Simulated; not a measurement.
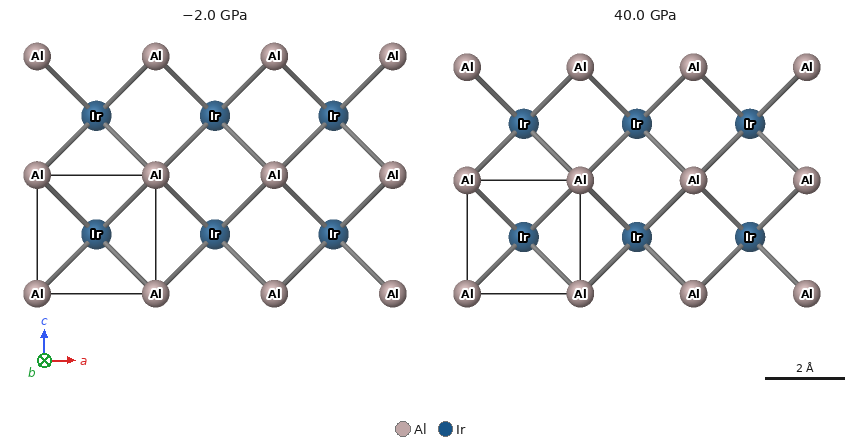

Solid AlIr (set up in Pm-3m), relaxed (cell and atoms) at several target pressures. The picture shows the first and the last member. A ball-and-stick model of the cell of the calculation, repeated 3 × 1 × 2 with one cell outlined, seen along the b axis.

Computed with an electronic-structure code: DFT PBE, scalar-relativistic, plane waves, PAW. Set-up: plane-wave cutoff 420 eV; k-point mesh 14 × 14 × 14; occupations gaussian; smearing width 0.1 eV; no spin polarisation; cell and atoms relaxed; force threshold 0.008 eV/Å.

```
pressure (GPa)  volume (Å³/atom)  a (Å)
          −2.0            13.836  3.025
           0.0            13.712  3.016
           2.0            13.597  3.007
           5.0            13.427  2.995
          10.0                 ?      ?
          20.0            12.739  2.943
          40.0            12.044  2.888
```

Question: One row is withheld. What does the calculation give there?

Answer: Murnaghan's form V = V₀(1 + B′P/B₀)^(−1/B′), with V₀ = 13.712 Å³ from the row at zero pressure, fits the other rows with B₀ = 230 GPa and B′ = 4.32 (largest miss 0.003 Å³). At 10.0 GPa it gives 13.712 × (1 + 4.32 × 10.0/230)^(−1/4.32) = 13.176 Å³ per atom. The calculation gives 13.178 Å³/atom (a = 2.976 Å). The estimate is 0.002 Å³/atom too low. From the first member to the last: Al–Ir 2.619 → 2.501 Å.

The whole series:

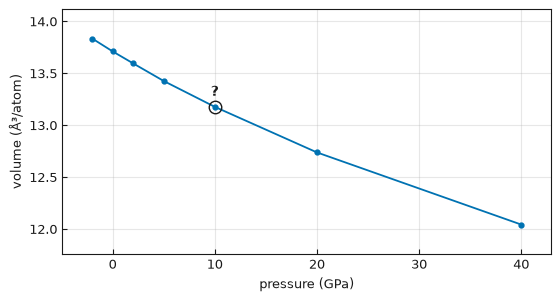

Time and hardware: 7 of the runs behind this (inputs of 2 atoms) took 6 to 20 s of wall time each (median 16 s), on 1 to 2 threads of Intel Xeon Platinum 8559C (Emerald Rapids), where recorded. Among them: PBE cell relaxation, 6 s on 2 threads. Some hosts were shared, and the program was a development build.
